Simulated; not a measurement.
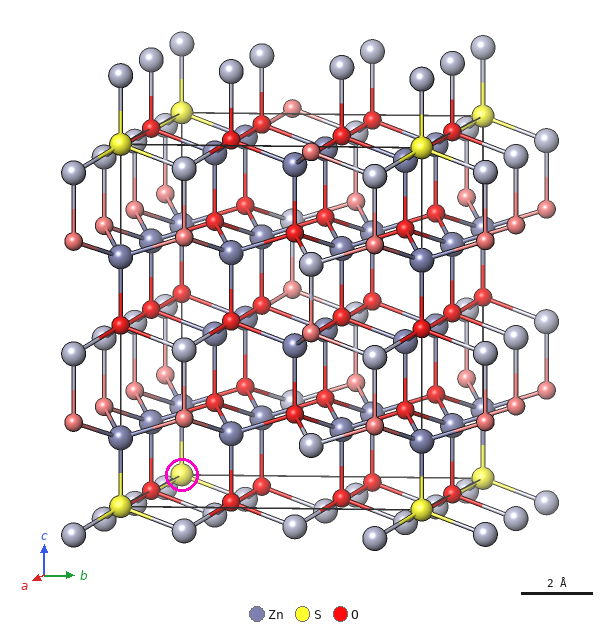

Structure drawing (ball-and-stick), viewed slightly off an axis. The frame is the cell (the run's own, in a reduced setting); atoms at its boundary are shown with their periodic copies. Atoms just outside the outline that bond to atoms inside are added, in fainter colours.

Cell parameters: a = 6.499 Å, b = 8.597 Å, c = 10.411 Å, α = 90.00°, β = 90.00°, γ = 100.89°.

Sticks mark O–Zn up to 2.44 Å, S–Zn up to 2.95 Å (cut-off distances).

The composition is Zn24SO23.

What is O bonded to?

Answer. Four Zn in a tetrahedral arrangement at about 2.0 Å.

What sits at the ringed site, and what is around it?

Answer. It is the only sulfur atom in the cell, bonded to four Zn in a tetrahedral arrangement at about 2.0 Å.

What kind of network do the bonds form?

Answer. The bonds build a three-dimensional framework.

The initial geometry was a measured structure from the Crystallography Open Database, repeated into a supercell with a point defect put in. Earlier steps of the study may have refined or changed the cell and positions. The program was used for an electronic-structure calculation on it.

At this level of theory the cell isn't at rest (compressed, at 9 GPa and force components up to 4.5 eV/Å), so its distances can differ from those at equilibrium, the more so the softer the solid.

Run time: a run of the calculation behind this (48 atoms in its input) took 1.8 min (wall time) on 4 threads of Arm Neoverse N1, with a peak memory of 3.3 GiB. Command: `dft run input.yaml --threads 4 --pin off --max-ram 8192MiB --backend cpu --events-out ev --progress --plain --runs-dir out`. The host was shared, so the time is rough. The program was a development build.
